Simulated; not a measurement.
Scan of the smearing width.
System: TaO2 (P4_2/mnm, 6 atoms in the cell).
Method: DFT PBEsol, scalar-relativistic, plane waves, PAW; cutoff 420 eV, 8×8×12 k-mesh, Fermi–Dirac smearing.
ΔE is the free energy less its value at the smallest setting, 0.02 eV.
Dashed lines or grey bands mark the tolerance: 1 meV/atom and 0.1 GPa.
On logarithmic panels, open markers lie below the reference value and filled ones above.
The atoms sit off their equilibrium sites.
Values: 0.3 eV, 0.2 eV, 0.1 eV and 0.02 eV.

How do the results converge (to 1 meV/atom and 0.1 GPa)?

The free energy at the last setting but one, 0.1 eV, is still more than 1 meV/atom from the smallest setting's value, so the scan doesn't show it converged. It is off by 53 meV/atom at 0.3 eV, 25 meV/atom at 0.2 eV and 7.1 meV/atom at 0.1 eV (always below it). The pressure is within 0.1 GPa of the smallest setting's value from 0.1 eV down. It is −7.72 GPa at 0.3 eV, −8.04 GPa at 0.2 eV and −8.28 GPa at 0.02 eV. The free energy falls with the width because it holds the −TS term of the fractional occupations.

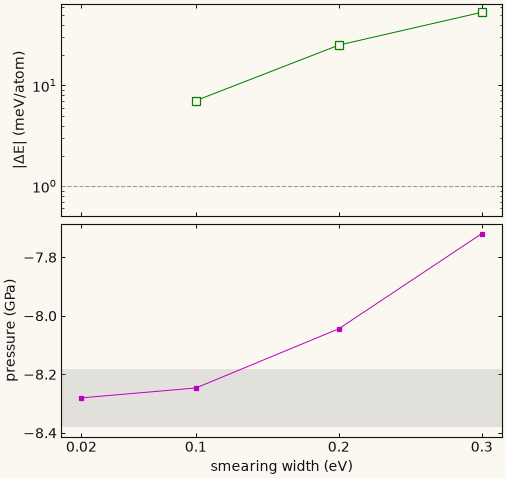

Timing: 4 timed runs behind this (PBEsol single point; inputs of 6 atoms) took 23 to 25 s of wall time each, on one thread of Intel Xeon at 2.5 GHz (Skylake/Cascade Lake). The hosts were shared, so the times are rough. The program was a development build.
